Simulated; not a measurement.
**Geometry relaxation, with input and output: Cu (part 2 of 2)**

Cu (slab, 3 atoms in the cell); DFT r2SCAN, scalar-relativistic, plane waves, PAW, no spin polarisation; cutoff 500 eV, 12×12×1 k-mesh, Gaussian smearing of 0.1 eV. The structure derives from a Materials Project entry. The input holds or restrains some coordinates. It belongs to a series of runs on one base structure; here: clean slab, lower half held.

Geometry of the input (Å; fractional positions):
```
2.5305  0.0000  0.0000
-1.2653  2.1915  0.0000
0.0000  0.0000  21.1299
Cu 0.3333  0.6667  0.4023
Cu 0.6667  0.3333  0.5000
Cu 0.3333  0.6667  0.5977
```

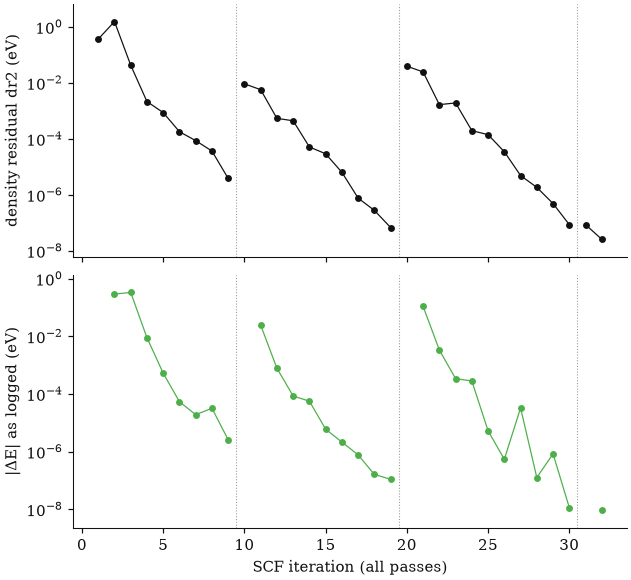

Figure 1. Convergence of the self-consistent field: density residual dr2 and size of the energy change against the SCF iteration. Dotted lines part the SCF passes that the log prints in full.

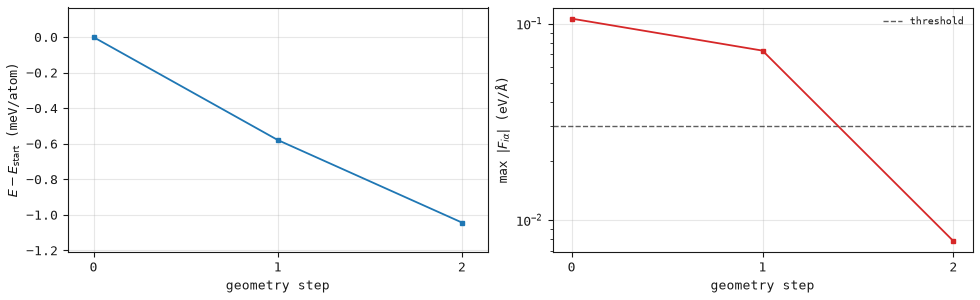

Figure 2. Progress of the restrained relaxation, step by step (the first geometry is step 0 here and step 1 in the log).

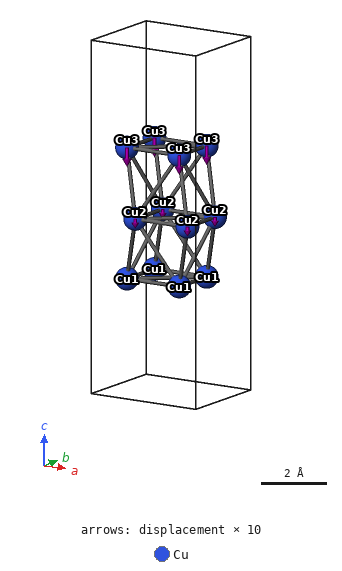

Figure 3. The starting structure with the displacements as pink arrows, magnified 10 times (ball-and-stick view of the 2 × 2 repeat of the cell, with the vacuum cut short, seen slightly off an axis). The energy falls by 1.0 meV per atom in 2 geometry steps. Largest force component: 0.11 eV/Å at the start, 0.0078 eV/Å at the end. The largest move is that of Cu3, 0.061 Å. The cell stays as it was. Distances before and after: Cu1–Cu2 2.530 → 2.505 Å. (Atoms are counted from 1 in the order of the input.)

```
WARN: The output density's exchange-correlation potential varies sharply where the density is thin. Do not read a vacuum level from v_tot or v_xc, or from such a field of the output density. On a cell that repeats whose density bears no net charge and no dipole along the vacuum's axis use v_es (v_loc + v_h of the components); under efield.dipole_correction with no amplitude use v_es + v_field, which holds any external_charges[].barrier, or the levels of the report's work_function block, which leave it out; under a non-zero efield.amplitude the vacuum is tilted and has no level; on a cell that repeats and bears such a dipole with no correction it is tilted too, and efield.dipole_correction with no amplitude gives each side of its ramp a level where efield: is served; in a cell that repeats whose density bears a net charge (total_charge, or a fill off its count) it is curved and has none; of a slab under crystal.periodic whose density bears no net charge use v_es, which has a level on each side, short of where the two are joined; of another it falls or rises all the way out and has none; of a slab beside external_charges read slab_vacuum_level instead, which it has where they leave it neutral. The grid or the basis barely resolves most such structure, and the values can differ between equally converged runs; as a rule a tighter scf.convergence.dr2_threshold does not remove it. Where the density itself ripples (under the LDA too) a higher basis.ecutwfc lessens it. The files hold the spikes' plane waves up to the density's cutoff. Files: v_tot_of_output_density and the like, and their columns of v_z.tsv (output.write_potential); v_xc_of_output_density and the like, and their columns of v_comp_z.tsv (output.write_potential_components). Measured: with its Gaussian average of σ = 0.25 Å subtracted twice, the exchange-correlation potential is over 0.1 eV at 1422 of the grid points where the equally averaged density (valence and model cores) is under 1e-3 e/Å³, and 0.406 eV at the most among them, at an averaged density of 5.1e-9 e/Å³. The input density's (outcome.potential() and, of a run that writes arrays, v_tot and v_xc) is over 0.1 eV, so measured, at 724 points of its own thin density, 0.624 eV at the most. See output.write_potential in the manual, Limitations
SCF converged after 2 iterations
Free energy (F): -19892.577482 eV
Harris-Foulkes:  -19892.577482 eV  (|F-HF|=7.12e-9)
Internal energy: -19892.561521 eV  (E = F + TS)
E sigma→0 (E₀):  -19892.569502 eV
Entropy (-TS):   -0.015961 eV (-5.320 meV/atom)
Fermi energy:    1.713777 eV
Dipole field:    D = 0.000047 V/Å  (p = 0.000030 e·Å, saw-weighted, corrected)
Work function:   Φ+ = 4.7806 eV   Φ− = 4.7816 eV
Levels:          The Fermi level and band energies are counted from a zero that moves with the ramp; work functions are not
--- Per-component energies (eV) ---
  E_band       = -1997.414424
  E_kinetic    = 898.790257
  E_local      = -109749.404796  (includes V_loc(G=0)·N_el)
  E_nonlocal   = 1190.122181
  E_hartree    = 53743.999114
  E_xc         = -249.275160
  E_vxc        = -371.145778  (∫ρ·V_xc dr)
  E_paw        = -5038.292645  (= ΣΔE_a)
  E_vpaw       = -1480.685623  (= ΣTr[D̂ρ^β])
  E_aug_tail   = 0.000452  (compensation charges beyond the density's cutoff)
  E_vtau       = 26.926030  (kinetic-family band-sum trace: ∫τ·v_τ [+ j·A + Jᵃ·Aᵃ] dr)
  E_efield     = 0.000000  (sawtooth field / dipole correction)
  E_vefield    = 0.000082  (∫n·V_field dr)
  E_ewald      = 39312.402400
  E_core_change = -0.903324  (= ΣΔE_core)
  E_smearing   = -0.015961  (= −TS)
  E_closure    = 0.000000  (closes the sum)
  Σ components = -19892.577482   (vs F -19892.577482, Δ=0.00e0)
--- Forces (eV/Å), atoms counted from 1 ---
  atom   1  Cu    -0.00000000     0.00000000    -0.00869902
  atom   2  Cu     0.00000000    -0.00000000     0.00057692
  atom   3  Cu     0.00000000     0.00000000     0.00819236
  max |Σ_I F_I| component: 7.03e-5 eV/Å
--- Band table (eV; the first three rows and the last of 19) ---
  k-point 0: bands = ["-114.8085", "-114.5032", "-114.5031", "-70.6335", "-70.5899", "-70.5899", "-70.3068", "-70.2993", "-70.2891", "-70.2891", "-70.2889", "-70.2889", "-7.5080", "-5.3596", "-3.8044", "-1.4704", "-1.4704", "-1.4411", "-1.3673", "-1.2177", "-1.2177", "-1.0358", "-1.0358", "-0.5948", "-0.5948", "-0.1302", "-0.1302", "-0.0055", "-0.0055", "0.1223", "1.6163", "6.1683", "6.6303", "7.0447", "8.5021"]
  k-point 1: bands = ["-114.8078", "-114.5025", "-114.5024", "-70.6325", "-70.5964", "-70.5915", "-70.3058", "-70.2992", "-70.2952", "-70.2951", "-70.2907", "-70.2904", "-7.2736", "-5.1406", "-3.6331", "-1.5619", "-1.5046", "-1.4337", "-1.3898", "-1.1945", "-1.1649", "-1.0732", "-0.9555", "-0.6267", "-0.6083", "-0.4217", "-0.2270", "-0.1443", "0.0038", "0.5605", "2.1554", "6.3684", "6.8544", "7.2470", "8.7226"]
  k-point 2: bands = ["-114.8058", "-114.5005", "-114.5004", "-70.6296", "-70.6141", "-70.5959", "-70.3126", "-70.3124", "-70.3033", "-70.2979", "-70.2950", "-70.2947", "-6.5917", "-4.5286", "-3.1870", "-1.7481", "-1.7470", "-1.5157", "-1.2479", "-1.1665", "-1.1032", "-1.0744", "-0.8762", "-0.7307", "-0.6296", "-0.5795", "-0.2598", "-0.1799", "0.0231", "1.2384", "3.3073", "6.9670", "7.5253", "7.8580", "9.3831"]
  k-point 18: bands = ["-114.7964", "-114.4911", "-114.4911", "-70.6585", "-70.6565", "-70.6162", "-70.3558", "-70.3555", "-70.3548", "-70.3528", "-70.2938", "-70.2917", "-2.5464", "-2.4506", "-2.3216", "-2.3099", "-2.1435", "-1.5263", "-1.2443", "-1.2051", "-1.1957", "-1.1685", "-0.7936", "-0.2731", "-0.1761", "-0.0876", "-0.0139", "5.6202", "5.6438", "6.1372", "6.7536", "7.6425", "9.2876", "10.3322", "10.5522"]
--- Relaxed structure (3 steps of the walk, 3 accepted, 0 SCFs on fresh bases) ---
  F+E_penalty+E_count = -19892.57748206 eV   max|allowed force component| = 7.820e-3 eV/Å
  atoms:
    - { symbol: Cu, position: [0.33333333333333326, 0.6666666666666665, 0.40227440159999994] }
    - { symbol: Cu, position: [0.6666666666666666, 0.33333333333333326, 0.498550435790769] }
    - { symbol: Cu, position: [0.33333333333333326, 0.6666666666666665, 0.5948325176077152] }
```

Trajectory as extended XYZ (Å, eV, eV/Å), 3 frames, from step=1 to step=3:
```
3
Lattice="2.5305 0.0000 0.0000 -1.2653 2.1915 0.0000 0.0000 0.0000 21.1299" Properties=species:S:1:pos:R:3:forces:R:3 step=1 energy=-19892.57435
Cu    0.0000    1.4610    8.5000    0.0000   0.0000   0.1063
Cu    1.2653    0.7305   10.5649    0.0000   0.0000   0.0000
Cu    0.0000    1.4610   12.6299    0.0000   0.0000  -0.1062
3
Lattice="2.5305 0.0000 0.0000 -1.2653 2.1915 0.0000 0.0000 0.0000 21.1299" Properties=species:S:1:pos:R:3:forces:R:3 step=2 energy=-19892.57609
Cu    0.0000    1.4610    8.5000    0.0000   0.0000   0.0732
Cu    1.2653    0.7305   10.5554    0.0000   0.0000  -0.0004
Cu    0.0000    1.4610   12.6106    0.0000   0.0000  -0.0730
3
Lattice="2.5305 0.0000 0.0000 -1.2653 2.1915 0.0000 0.0000 0.0000 21.1299" Properties=species:S:1:pos:R:3:forces:R:3 step=3 energy=-19892.57748
Cu    0.0000    1.4610    8.5000    0.0000   0.0000  -0.0087
Cu    1.2653    0.7305   10.5343    0.0000   0.0000   0.0004
Cu    0.0000    1.4610   12.5687    0.0000   0.0000   0.0078
```

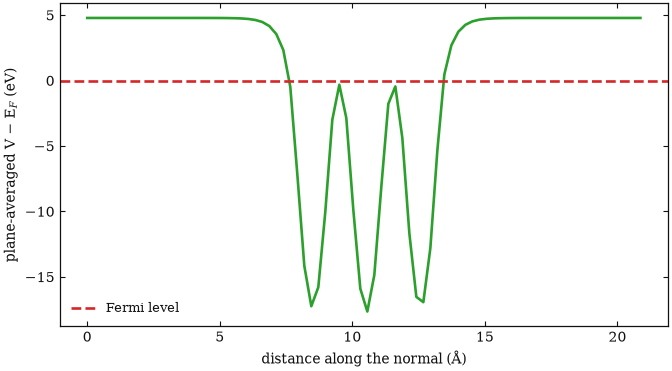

Figure 4. Plane average of the electrostatic potential energy of an electron across the cell, from the Fermi level. The vacuum level lies 4.78 eV above the Fermi level.

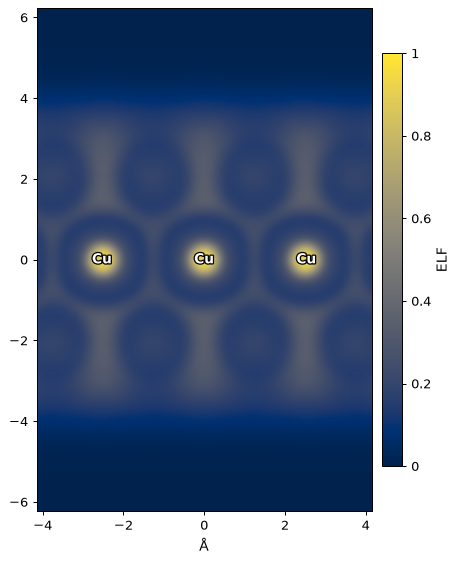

Figure 5. ELF on the (100) plane of the calculation cell, a cut from vacuum to vacuum. Atoms in the plane: Cu. Cu–Cu (2.53 Å): the ELF is about 0.20 at the midpoint; no shared electron pair. The strong features right at Cu lie inside the PAW spheres (semicore, d or f shells) and say nothing about bonding. The fields are those of the smooth PAW valence density.

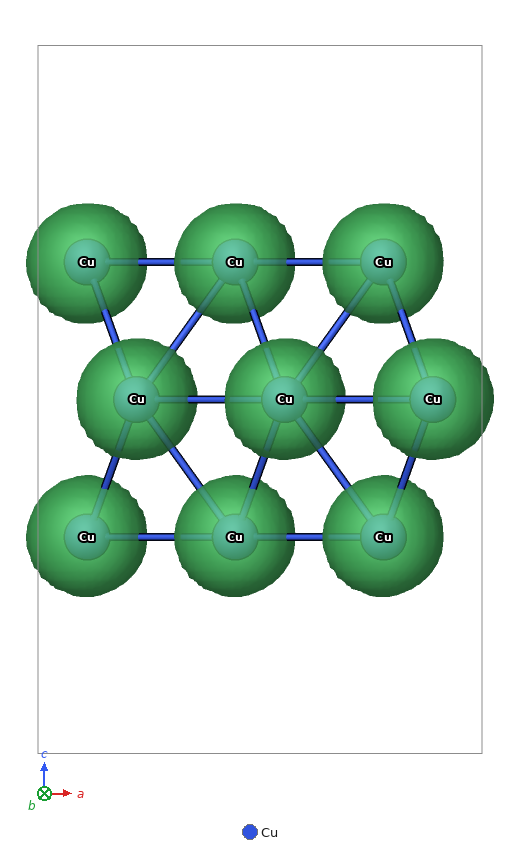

Figure 6. Isosurface of the valence electron density at 0.6 e/Å³ (green), seen along the b axis. Sticks mark near contacts. At this value the density breaks into separate islands; it holds about 85 % of the electrons treated as valence (semicore included). It is pinched off along the Cu–Cu (2.50 Å) contacts. On the grid the lowest density along these lines, outside the cores, is 0.29 e/Å³ (Cu–Cu, 2.50 Å).

Results in brief:

| quantity | value |
| --- | --- |
| outcome | converged under the restraints of the input |
| electrons treated | 57 |
| free energy | −19892.5775 eV |
| work function, top face | 4.78 eV |
| work function, bottom face | 4.78 eV |
| Fermi energy | 1.714 eV |
| gap on the k-point mesh | none (metallic) |
| final volume | 117.18 Å³ |
| work function (upper face) | 4.78 eV |
| largest force (length of the vector) at the end, held atoms and coordinates included | 0.009 eV/Å |
| hardware | 2 threads of Arm Neoverse V2, 24 GiB of memory available, shared host |
| wall time | 32 s (CPU time 63 s) |
| peak memory | 0.63 GiB |

Remarks:

The program warns: the exchange-correlation potential is rough where the density is thin.
